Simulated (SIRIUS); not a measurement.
Consider AlIr.

The calculation's input:

```
{
  "control": {
    "processing_unit": "cpu",
    "std_evp_solver_name": "lapack",
    "gen_evp_solver_name": "lapack",
    "verbosity": 2,
    "print_forces": true,
    "ortho_rf": true,
    "use_second_variation": true,
    "rmt_max": 3.0,
    "num_bands_to_print": 24,
    "save_wf": true
  },
  "parameters": {
    "electronic_structure_method": "full_potential_lapwlo",
    "xc_functionals": ["XC_GGA_X_PBE_SOL", "XC_GGA_C_PBE_SOL"],
    "core_relativity": "dirac",
    "valence_relativity": "iora",
    "num_fv_states": 30,
    "smearing": "fermi_dirac",
    "smearing_width": 0.0018374661,
    "pw_cutoff": 20,
    "gk_cutoff": 3.69,
    "lmax_apw": 11,
    "lmax_rho": 8,
    "lmax_pot": 8,
    "num_mag_dims": 0,
    "auto_rmt": 0,
    "ngridk": [9, 9, 9],
    "shiftk": [0, 0, 0],
    "num_dft_iter": 80,
    "energy_tol": 1e-07,
    "density_tol": 1e-05,
    "use_symmetry": true
  },
  "settings": {"tol_ne": 1e-10},
  "iterative_solver": {"type": "exact"},
  "mixer": {"type": "anderson", "beta": 0.5, "max_history": 8},
  "unit_cell": {
    "lattice_vectors": [[5.6588885317, 0.0, 0.0], [0.0, 5.6588885317, 0.0], [0.0, 0.0, 5.6588885317]],
    "atom_types": ["Al", "Ir"],
    "atom_files": {"Al": "Al.json", "Ir": "Ir.json"},
    "atoms": {"Al": [[0.013663, -0.000396, 0.000451]], "Ir": [[0.513149, 0.503539, 0.486059]]}
  }
}
```

Run with:

```sh
OMP_NUM_THREADS=1 sirius.scf --input=sirius_start.json --output=start.json
OMP_NUM_THREADS=1 sirius.scf --input=sirius.json --output=output.json --task=1
```

Below, planes, directions and counts refer to the conventional cell (a = 2.99 Å, b = 2.99 Å, c = 2.99 Å, α = 90.00°, β = 90.00°, γ = 90.00°).

Space group Pm (the symbol depends on the tolerance); a cell that goes back to a database of computed crystals (as listed there, or changed since), not necessarily the ambient phase; not relaxed (largest force 0.3 eV/Å).

The calculation used SIRIUS 7.12.0, Kohn-Sham DFT of a periodic cell, PBEsol, all-electron FP-LAPW.

Q: What will maps of the electron density show?

A: Al–Ir (2.56 Å): ρ at the midpoint is about 0.43 e/Å³, with its minimum of 0.31 e/Å³ about 0.9 Å from Al.
Al–Ir (2.63 Å): ρ is about 0.39 e/Å³ halfway, with its minimum of 0.28 e/Å³ about 0.9 Å from Al.

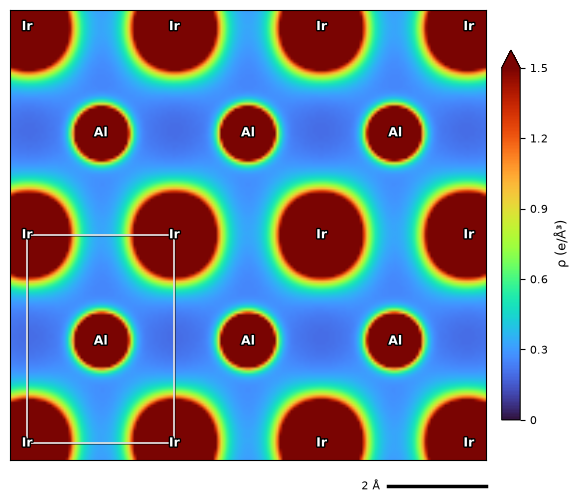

Computed electron density on the (101) plane of the conventional cell. 

Run time: the PBEsol single point behind this (2 atoms in its input) took 4.8 min on one thread of Arm Neoverse V1. The host was shared, so the time is rough.
